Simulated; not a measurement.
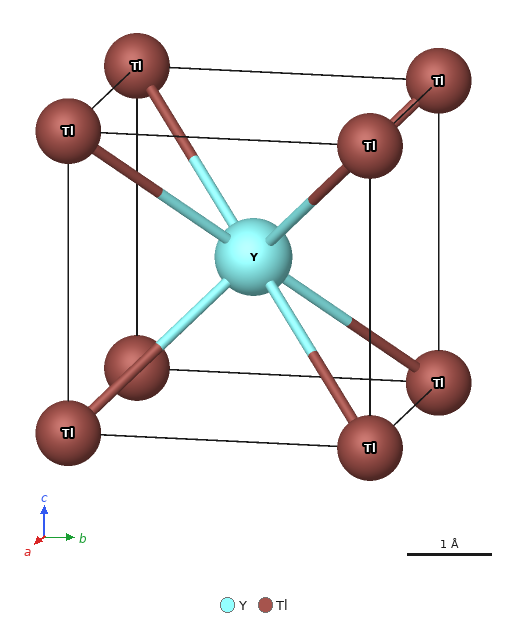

Fig. 1: The structure as given in the input (ball-and-stick view of the cell of the calculation, seen slightly off an axis). An atom can appear more than once, as a periodic image. Near neighbours in the periodic cell (some may lie outside the picture): Y has 8 Tl at 3.20 Å; Tl has 8 Y at 3.20 Å.

Geometry relaxation, with input and output: YTl

YTl (Pm-3m, 2 atoms in the cell), computed with DFT LDA, scalar-relativistic, plane waves, PAW, no spin polarisation.

The structure derives from an entry of the Crystallography Open Database. It belongs to a series of runs on one base structure; here: cell and atoms relaxed tightly for response.

## What the program printed
```
Engine: dft, aarch64-unknown-linux-gnu
Pseudopotentials: kind: paw
Pseudopotential: Y, paw, valence charge 11, recommended cutoff 420 eV (normal), Y.paw
Pseudopotential: Tl, paw, valence charge 13, recommended cutoff 420 eV (normal), Tl.paw
Functional definition: SPW92
  exchange = slater_x
  correlation = pw_c
Crystal: 2 atoms, lattice volume = 50.308 Å³
Basis set: ecut = 420 eV, 1021 PW (Γ)
Bands: 16, of which v1, the nominal top of the filled ones, is band 12 counted from 1 (11 counted from 0)
Symmetry: 48 space group operations
Space group: Pm-3m (ITA 221), of the structure as read, at distance tolerance 3.7e-5 Å
k-points: 84 of 1728
Non-local potential: Y, projectors of the file, l = 0: 3, l = 1: 2, l = 2: 2, l = 3: 1
Non-local potential: Tl, projectors of the file, l = 0: 2, l = 1: 2, l = 2: 2, l = 3: 1
PAW form: soft (Blöchl's): semilocal exchange-correlation on the pseudo side does not see the compensation charge
PAW frozen core: Y, regenerated for the run's functional, and the local potential with it (the file was generated under x = pbe(κ = 0.804, μ = 0.2195149727645171), c = pbe(β = 0.06672455060314922))
PAW frozen core: Tl, regenerated for the run's functional, and the local potential with it (the file was generated under x = pbe(κ = 0.804, μ = 0.2195149727645171), c = pbe(β = 0.06672455060314922))
PAW one-centre angular grid: Y, 590 points (default); XC on 64 Gauss nodes
PAW one-centre angular grid: Tl, 590 points (default); XC on 64 Gauss nodes
Initial density: superposition of atomic densities (neutral atoms: chi_scale 0, normalization atom), corrected by the library's trained network
Initial wavefunctions: pseudopotential atomic-orbital guess
Functional: x = slater, c = lda
SCF iter   1: F=—  HF=-14893.227132 eV  |F-HF|=—  |Δ(HF+E_count)|=         —  Δρ=5.78e-3  dr2=1.44e-2  ethr=1.77e-3  ⟨swp⟩=5.1  Hψ=5966  notcnv=0
preconditioner: auto → Kerker (q_TF=auto, 2.412 Å⁻¹)  [metal: Δε(μ)=0.007 eV  Ē_g=14.548 eV  σ=0.150 eV  W_gap=0.01  n_scr=18 (ndim 8)  ℏωp=24.6 eV  f_vac=0.000  D(μ)=1.33/eV (n_scr^D=6)]
SCF iter   2: F=—  HF=-14893.222784 eV  |F-HF|=—  |Δ(HF+E_count)|=   4.35e-3  Δρ=2.70e-3  dr2=3.38e-3  ethr=6.01e-5  ⟨swp⟩=2.3  Hψ=2639  notcnv=0
SCF iter   3: F=—  HF=-14893.221830 eV  |F-HF|=—  |Δ(HF+E_count)|=   9.54e-4  Δρ=4.80e-4  dr2=1.10e-4  ethr=1.41e-5  ⟨swp⟩=2.1  Hψ=2336  notcnv=0
SCF iter   4: F=—  HF=-14893.221825 eV  |F-HF|=—  |Δ(HF+E_count)|=   4.50e-6  Δρ=1.23e-4  dr2=8.90e-6  ethr=4.57e-7  ⟨swp⟩=2.1  Hψ=1838  notcnv=0
SCF iter   5: F=—  HF=-14893.221820 eV  |F-HF|=—  |Δ(HF+E_count)|=   5.04e-6  Δρ=2.06e-5  dr2=2.36e-7  ethr=3.71e-8  ⟨swp⟩=2.0  Hψ=1557  notcnv=0
SCF iter   6: F=-14893.221820 eV  HF=-14893.221820 eV  |F-HF|=4.51e-9  |Δ(HF+E_count)|=   6.65e-9  Δρ=6.02e-6  dr2=1.39e-8  ethr=4.17e-10  ⟨swp⟩=8.0  Hψ=8719  notcnv=0
SCF 1 converged in 6 iterations: F = -14893.221820 eV  dr2 = 1.39e-8
  greatest PAW one-centre occupation: 0.992 electrons in one spin orbital (limit 2), on the Y atom at site 0 (counted from 0), in its partial waves of l = 0
relax step   1: F+E_penalty+E_count = -14893.22182011 eV  Δ(F+E_penalty+E_count) = +0.000e0 eV  max|allowed force component| = 1.094e-29 eV/Å  Δτ_max = 0.0000 Å  P = +0.265 GPa  Ω = 50.308 Å³  (6 SCF iters, dr2 threshold 1.00e-7 eV, accepted)
Crystal: 2 atoms, lattice volume = 50.616 Å³
Initial density: handed on by an earlier stage of this run
Initial wavefunctions: those handed on with the density
iter 1 solved again at ethr=7.12e-7 eV; its pass at ethr=3.10e-3 eV (dr2=1.71e-4 eV) is discarded
SCF iter   1: F=—  HF=-14893.221952 eV  |F-HF|=—  |Δ(HF+E_count)|=         —  Δρ=4.06e-4  dr2=2.14e-4  ethr=7.12e-7  ⟨swp⟩=2.2  Hψ=7794  notcnv=0
preconditioner: auto → Kerker (q_TF=auto, 2.409 Å⁻¹)  [metal: Δε(μ)=0.034 eV  Ē_g=14.595 eV  σ=0.150 eV  W_gap=0.06  n_scr=18 (ndim 8)  ℏωp=24.5 eV  f_vac=0.000  D(μ)=1.34/eV (n_scr^D=6)]
SCF iter   2: F=—  HF=-14893.221899 eV  |F-HF|=—  |Δ(HF+E_count)|=   5.32e-5  Δρ=2.16e-4  dr2=6.00e-5  ethr=7.12e-7  ⟨swp⟩=2.4  Hψ=1842  notcnv=0
SCF iter   3: F=—  HF=-14893.221877 eV  |F-HF|=—  |Δ(HF+E_count)|=   2.16e-5  Δρ=4.12e-5  dr2=1.45e-6  ethr=2.50e-7  ⟨swp⟩=2.3  Hψ=1840  notcnv=0
SCF iter   4: F=-14893.221877 eV  HF=-14893.221877 eV  |F-HF|=8.00e-10  |Δ(HF+E_count)|=   5.00e-7  Δρ=7.81e-6  dr2=1.59e-8  ethr=7.34e-10  ⟨swp⟩=9.0  Hψ=9350  notcnv=0
SCF 2 converged in 4 iterations: F = -14893.221877 eV  dr2 = 1.59e-8
  Residual-converged pass: ⟨swp⟩=1.0  Hψ=1682  notcnv=0  max |occ|·‖R‖ = 7.1e-9 eV (tolerance 1.0e-8 eV)  dr2=1.59e-8  dr2_onsite=8.50e-10  max |Δocc| = 2.8e-10
relax step   2: F+E_penalty+E_count = -14893.22187680 eV  Δ(F+E_penalty+E_count) = -5.668e-5 eV  max|allowed force component| = 1.019e-30 eV/Å  Δτ_max = 0.0000 Å  P = -0.154 GPa  Ω = 50.616 Å³  energy of the carried Pulay correction = -4.794e-5 eV  (4 SCF iters, dr2 threshold 1.76e-7 eV, accepted)
Crystal: 2 atoms, lattice volume = 50.503 Å³
iter 1 solved again at ethr=9.60e-8 eV; its pass at ethr=3.10e-3 eV (dr2=2.30e-5 eV) is discarded
SCF iter   1: F=—  HF=-14893.221959 eV  |F-HF|=—  |Δ(HF+E_count)|=         —  Δρ=1.51e-4  dr2=2.88e-5  ethr=9.60e-8  ⟨swp⟩=2.1  Hψ=7815  notcnv=0
preconditioner: auto → Kerker (q_TF=auto, 2.410 Å⁻¹)  [metal: Δε(μ)=0.018 eV  Ē_g=14.596 eV  σ=0.150 eV  W_gap=0.03  n_scr=18 (ndim 8)  ℏωp=24.5 eV  f_vac=0.000  D(μ)=1.33/eV (n_scr^D=6)]
SCF iter   2: F=—  HF=-14893.221952 eV  |F-HF|=—  |Δ(HF+E_count)|=   7.19e-6  Δρ=7.91e-5  dr2=7.94e-6  ethr=9.60e-8  ⟨swp⟩=2.4  Hψ=1843  notcnv=0
SCF iter   3: F=—  HF=-14893.221949 eV  |F-HF|=—  |Δ(HF+E_count)|=   2.85e-6  Δρ=1.51e-5  dr2=1.94e-7  ethr=3.31e-8  ⟨swp⟩=2.4  Hψ=1929  notcnv=0
SCF iter   4: F=-14893.221949 eV  HF=-14893.221949 eV  |F-HF|=1.13e-10  |Δ(HF+E_count)|=   6.89e-8  Δρ=2.86e-6  dr2=2.07e-9  ethr=2.47e-10  ⟨swp⟩=7.5  Hψ=7671  notcnv=0
SCF 3 converged in 4 iterations: F = -14893.221949 eV  dr2 = 2.07e-9
relax step   3: F+E_penalty+E_count = -14893.22194933 eV  Δ(F+E_penalty+E_count) = -7.253e-5 eV  max|allowed force component| = 2.613e-30 eV/Å  Δτ_max = 0.0000 Å  P = -0.001 GPa  Ω = 50.503 Å³  energy of the carried Pulay correction = -3.033e-5 eV  (4 SCF iters, dr2 threshold 5.93e-8 eV, accepted)
Initial wavefunctions: pseudopotential atomic-orbital guess (no wavefunctions were taken with the density)
iter 1 solved again at ethr=1.54e-7 eV; its pass at ethr=3.10e-3 eV (dr2=3.70e-5 eV) is discarded
SCF iter   1: F=—  HF=-14893.221983 eV  |F-HF|=—  |Δ(HF+E_count)|=         —  Δρ=5.54e-6  dr2=3.32e-9  ethr=1.54e-7  ⟨swp⟩=3.0  Hψ=9982  notcnv=0
eigensolver tolerance schedule: the retry pair's looser diagonalisation over-reported the residual by 11138.06 of it (diagonalisation noise at 1.24 of the residual, at the tolerance the schedule requests for it); recorded, not acted on — ethr = c·dr2/N_el stays at c = 1.0e-1
preconditioner: auto → Kerker (q_TF=auto, 2.410 Å⁻¹)  [metal: Δε(μ)=0.018 eV  Ē_g=14.591 eV  σ=0.150 eV  W_gap=0.03  n_scr=18 (ndim 8)  ℏωp=24.5 eV  f_vac=0.000  D(μ)=1.33/eV (n_scr^D=6)]
SCF iter   2: F=—  HF=-14893.221983 eV  |F-HF|=—  |Δ(HF+E_count)|=   3.41e-7  Δρ=3.01e-6  dr2=1.03e-9  ethr=1.38e-11  ⟨swp⟩=2.3  Hψ=2505  notcnv=0
SCF iter   3: F=—  HF=-14893.221983 eV  |F-HF|=—  |Δ(HF+E_count)|=  3.71e-10  Δρ=4.63e-7  dr2=5.12e-11  ethr=4.29e-12  ⟨swp⟩=1.1  Hψ=1352  notcnv=0
SCF iter   4: F=—  HF=-14893.221983 eV  |F-HF|=—  |Δ(HF+E_count)|=  1.46e-11  Δρ=1.07e-7  dr2=4.43e-12  ethr=2.13e-13 (applied; sched 1.00e-12)  ⟨swp⟩=1.3  Hψ=1437  notcnv=0
SCF iter   5: F=-14893.221983 eV  HF=-14893.221983 eV  |F-HF|=7.28e-12  |Δ(HF+E_count)|=  1.09e-11  Δρ=1.47e-8  dr2=1.61e-13  ethr=1.00e-12  ⟨swp⟩=4.3  Hψ=4754  notcnv=0
SCF 4 converged in 5 iterations: F = -14893.221983 eV  dr2 = 1.61e-13
relax step   4: F+E_penalty+E_count = -14893.22198307 eV  Δ(F+E_penalty+E_count) = -3.375e-5 eV  max|allowed force component| = 1.085e-30 eV/Å  Δτ_max = 0.0000 Å  P = -0.001 GPa  Ω = 50.503 Å³  stress off target by 1.07e-3 GPa  SCF on the basis re-selected at this cell (its energy is not comparable with the rows above)  (5 SCF iters)
```

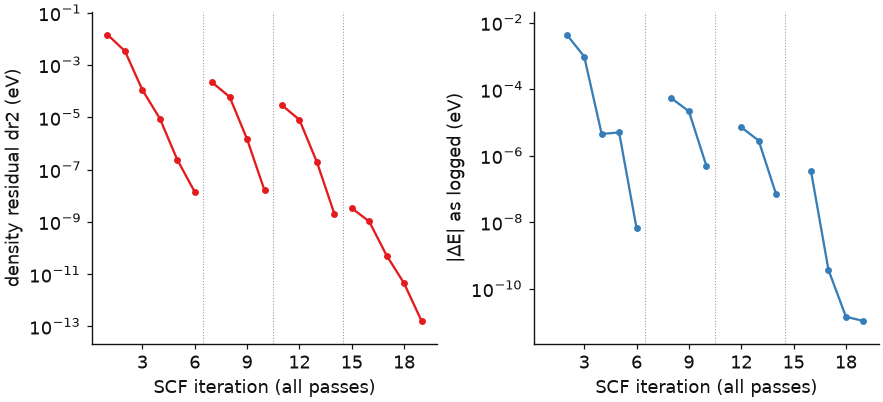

Fig. 2: Convergence of the self-consistent field: density residual dr2 and size of the energy change against the SCF iteration. The dotted lines part the SCF passes of the relaxation: geometry steps, rejected trials and re-solves on a re-selected basis. The passes take 6, 4, 4 and 5 iterations.

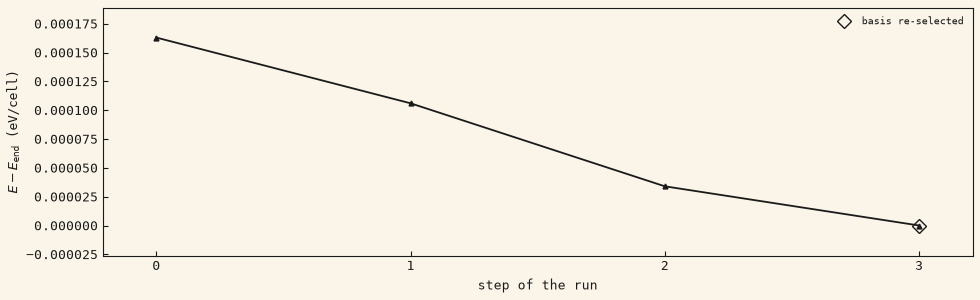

Fig. 3: Progress of the relaxation, step by step (the first geometry is step 0 here and step 1 in the log). Over 2 geometry steps the energy falls by 0.1 meV per cell of the calculation. All forces vanish by symmetry, so only the cell relaxes. The pressure goes from 0.27 to 0.00 GPa. The atoms keep their places relative to the cell (all moves are under 0.005 Å). A last SCF at the same geometry on a re-selected plane-wave basis shifts the energy by next to nothing (0.0 meV per cell of the calculation).

```
basis re-selected at this cell: Δ(F+E_penalty+E_count) = -3.375e-5 eV, ΔP = +0.000 GPa vs the last step (what re-selecting the basis moved, of the pressure what is left beyond the Pulay correction that the steps carried, after the strain that the cell walked since its last selection, with what the two solves' SCF thresholds leave and, on support functions, any second-order correction that the steps lacked; it is no measure of the basis error at this ecutwfc). This SCF's stress stands 1.07e-3 GPa from its target on what of the cell is left free (relax.cell.stress_tol is 1.00e-2 GPa) and its largest allowed force component is 1.08e-30 eV/Å (relax.f_tol is 1.00e-3 eV/Å): within both
SCF converged after 5 iterations
Free energy (F): -14893.221983 eV
Harris-Foulkes:  -14893.221983 eV  (|F-HF|=7.28e-12)
Internal energy: -14893.120589 eV  (E = F + TS)
E sigma→0 (E₀):  -14893.171286 eV
Entropy (-TS):   -0.101394 eV (-50.697 meV/atom)
Fermi energy:    12.446620 eV
--- Per-component energies (eV) ---
  E_band       = -60.281907
  E_kinetic    = 643.177864
  E_local      = -1330.707522  (includes V_loc(G=0)·N_el)
  E_nonlocal   = 374.368231
  E_hartree    = 465.278884
  E_xc         = -401.902219
  E_vxc        = -343.519213  (∫ρ·V_xc dr)
  E_paw        = -12594.077160  (= ΣΔE_a)
  E_vpaw       = -334.159081  (= ΣTr[D̂ρ^β])
  E_aug_tail   = 0.000036  (compensation charges beyond the density's cutoff)
  E_ewald      = -2049.446728
  E_core_change = 0.188025  (= ΣΔE_core)
  E_smearing   = -0.101394  (= −TS)
  E_closure    = 0.000000  (closes the sum)
  Σ components = -14893.221983   (vs F -14893.221983, Δ=0.00e0)
--- Forces (eV/Å), atoms counted from 1 ---
  atom   1  Y      0.00000000    -0.00000000    -0.00000000
  atom   2  Tl    -0.00000000     0.00000000     0.00000000
  max |Σ_I F_I| component: 2.04e-30 eV/Å
--- Stress (GPa, compression-positive) ---
       -0.001070       0.000000      -0.000000
        0.000000      -0.001070       0.000000
       -0.000000       0.000000      -0.001070
  P = ⅓ Tr σ = -0.0011 GPa (-0.011 kbar)
--- Band table (eV; the first three rows and the last of 84) ---
  k-point 0: bands = ["-30.3470", "-10.3114", "-10.3114", "-10.3114", "0.6506", "0.6506", "0.9327", "0.9327", "0.9327", "3.1613", "12.2910", "12.2910", "15.6454", "15.6454", "15.6454", "16.0968"]
  k-point 1: bands = ["-30.3459", "-10.3304", "-10.3103", "-10.3103", "0.6540", "0.6723", "0.9288", "0.9288", "0.9343", "3.2545", "12.1966", "12.2969", "15.0412", "15.0412", "15.2016", "16.0871"]
  k-point 2: bands = ["-30.3428", "-10.3816", "-10.3072", "-10.3072", "0.6634", "0.7310", "0.9182", "0.9182", "0.9389", "3.5294", "11.7094", "12.3134", "14.3559", "14.3559", "14.7919", "16.0605"]
  k-point 83: bands = ["-30.2995", "-10.5111", "-10.5111", "-10.5111", "0.7854", "0.7854", "0.7854", "1.1921", "1.1921", "8.0710", "9.7732", "9.7732", "9.7732", "17.0081", "17.0081", "17.0081"]
--- Relaxed structure (3 steps of the walk, 3 accepted, 1 SCFs on fresh bases) ---
  F+E_penalty+E_count = -14893.22198307 eV   max|allowed force component| = 1.085e-30 eV/Å   (the final SCF, on the basis selected at the relaxed cell)
  cell:  # Å, volume = 50.5025 Å³
    - [3.696332808275293, -2.0864241064195053e-33, 3.209883240645393e-35]
    - [-2.1506217712324133e-33, 3.696332808275293, 0.0]
    - [3.209883240645393e-35, 0.0, 3.696332808275293]
  atoms:
    - { symbol: Y, position: [0.5, 0.5, 0.5] }
    - { symbol: Tl, position: [-4.075838551448958e-37, 6.793064251422288e-38, 6.793064251063951e-38] }
```

## Trajectory as extended XYZ (Å, eV, eV/Å), 4 frames, from step=1 to step=4
```
2
Lattice="3.6916 0.0000 0.0000 0.0000 3.6916 0.0000 0.0000 0.0000 3.6916" Properties=species:S:1:pos:R:3:forces:R:3 step=1 energy=-14893.22182 pressure_GPa=0.27
Y     1.8458    1.8458    1.8458    0.0000   0.0000   0.0000
Tl    0.0000    0.0000    0.0000    0.0000   0.0000   0.0000
2
Lattice="3.6991 0.0000 0.0000 0.0000 3.6991 0.0000 0.0000 0.0000 3.6991" Properties=species:S:1:pos:R:3:forces:R:3 step=2 energy=-14893.22188 pressure_GPa=-0.15
Y     1.8495    1.8495    1.8495    0.0000   0.0000   0.0000
Tl    0.0000    0.0000    0.0000    0.0000   0.0000   0.0000
2
Lattice="3.6963 0.0000 0.0000 0.0000 3.6963 0.0000 0.0000 0.0000 3.6963" Properties=species:S:1:pos:R:3:forces:R:3 step=3 energy=-14893.22195 pressure_GPa=-0.00
Y     1.8482    1.8482    1.8482    0.0000   0.0000   0.0000
Tl    0.0000    0.0000    0.0000    0.0000   0.0000   0.0000
2
Lattice="3.6963 0.0000 0.0000 0.0000 3.6963 0.0000 0.0000 0.0000 3.6963" Properties=species:S:1:pos:R:3:forces:R:3 step=4 energy=-14893.22198 pressure_GPa=-0.00
Y     1.8482    1.8482    1.8482    0.0000   0.0000   0.0000
Tl    0.0000    0.0000    0.0000    0.0000   0.0000   0.0000
```

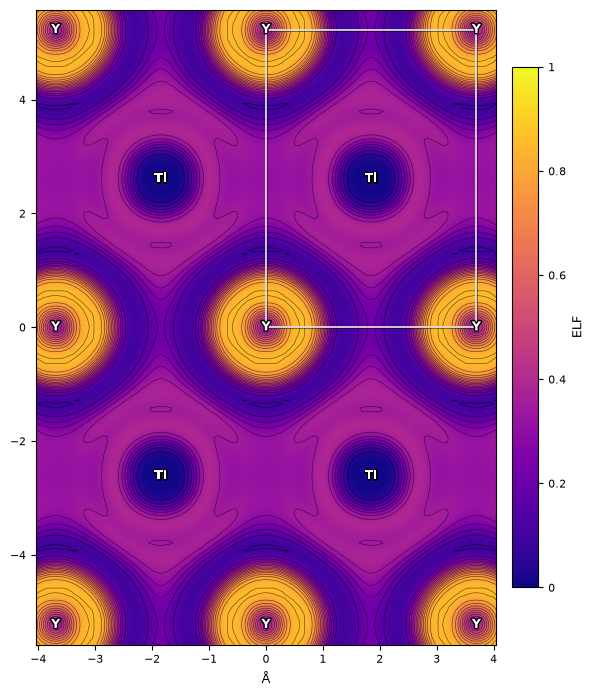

Fig. 4: ELF on the (101̄) plane of the conventional cell. The section cuts through Y and Tl sites. Y–Tl (3.20 Å): the ELF is about 0.25 at the midpoint and 0.10 at its lowest between the atoms (no localised pair between them). The strong features right at Y lie inside the PAW spheres (semicore, d or f shells) and say nothing about bonding. In a PAW calculation such maps are meaningful between the atoms, not at the nuclei.

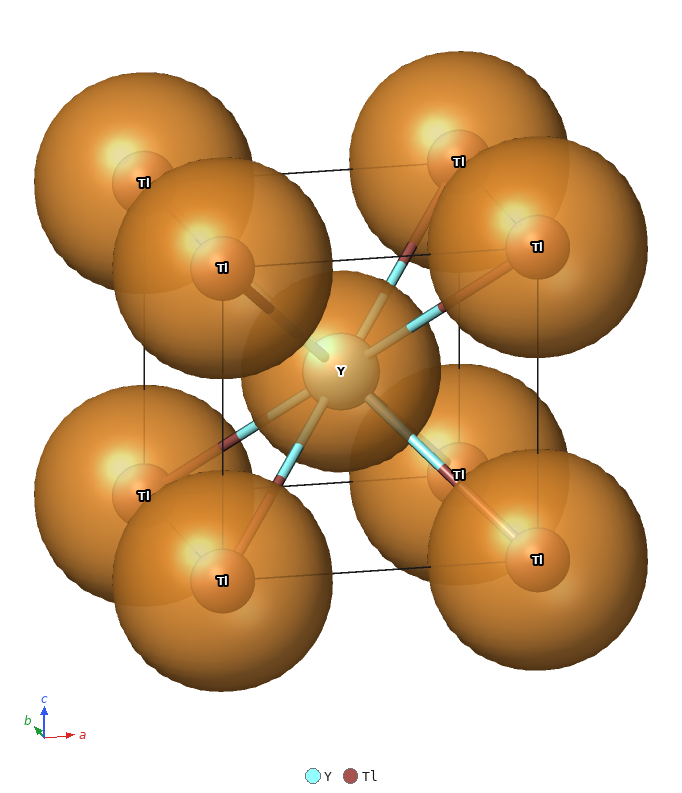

Fig. 5: Isosurface of the valence charge density (pseudo) at 0.3 e/Å³ (orange), seen slightly off an axis. Sticks mark near contacts. The outline is the cell set on symmetry axes. At this value the density breaks into separate islands; it holds about 75 % of the electrons treated as valence (semicore included). It is pinched off along the Y–Tl (3.20 Å) contacts. On the grid the lowest density along these lines, outside the cores, is 0.15 e/Å³ (Y–Tl, 3.20 Å).

The run was set up as follows.

## The input
```yaml
crystal:
  lattice:
    - [3.6915907004, 0.0, 0.0]
    - [0.0, 3.6915907004, 0.0]
    - [0.0, 0.0, 3.6915907004]
  atoms:
    - { symbol: "Y", position: [0.5, 0.5, 0.5] }
    - { symbol: Tl, position: [0.0, 0.0, 0.0] }
basis:
  ecutwfc: 420
kpoints:
  mp_grid: { grid: [12, 12, 12] }
hamiltonian:
  xc: lda
scf:
  occupations: { method: fermi_dirac, width: 0.15 }
output:
  forces: true
  stress: true
  eigenvalues: true
  write_density: true
  write_potential: true
  elf: true
  volumetric_format: npy
relax:
  adjacent_minimum: "off"
  f_tol: 0.001
  max_steps: 60
  cell: { stress_tol: 0.01 }
```

Launched with:
```bash
dft run input.yaml --threads 1 --pin off --max-ram 3072MiB --backend cpu --events-out ev --progress --plain --runs-dir out
```

## Key numbers

```csv
quantity,value
outcome,converged
space group (tolerance 0.01 Å),Pm-3m (221)
electrons treated,24
free energy,−14893.2220 eV
Fermi energy,12.447 eV
gap on the k-point mesh,none (metallic)
pressure,0.00 GPa
final volume,50.50 Å³
largest force (length of the vector) at the end,under 0.001 eV/Å
final cell,"a = 3.696 Å, b = 3.696 Å, c = 3.696 Å, α = 90.00°, β = 90.00°, γ = 90.00°"
hardware,"1 thread of Arm Neoverse V2, 24 GiB of memory available, shared host"
wall time,14 s
peak memory,0.35 GiB
```

Results for this metal are sensitive to the k-point mesh. Spin–orbit coupling is left out, which matters for Tl.
